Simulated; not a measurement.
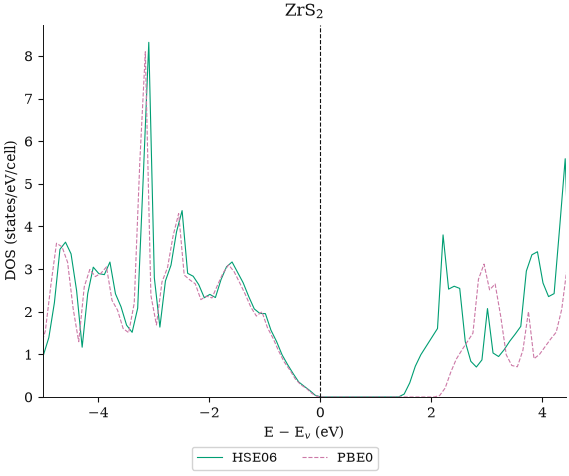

Total densities of states of ZrS2, space group P-3m1, 3 atoms in the cell, by two methods on the same cell. Each is counted from its own valence-band top.

How do the methods compare?

HSE06 gives a gap of 1.42 eV and PBE0 gives a gap of 2.09 eV.

Settings. HSE06: DFT HSE06, scalar-relativistic, plane waves, PAW, no spin polarisation, 6×6×4 k mesh, 420 eV cutoff, Gaussian smearing of 0.02 eV. PBE0: DFT PBE0, scalar-relativistic, plane waves, PAW, no spin polarisation, 6×6×4 k mesh, 420 eV cutoff, Gaussian smearing of 0.02 eV.

Two timed runs behind this (inputs of 3 atoms) needed 4.6 min of wall time each, on 2 threads of Arm Neoverse V1. The hosts were shared with other jobs. The program was a development build.
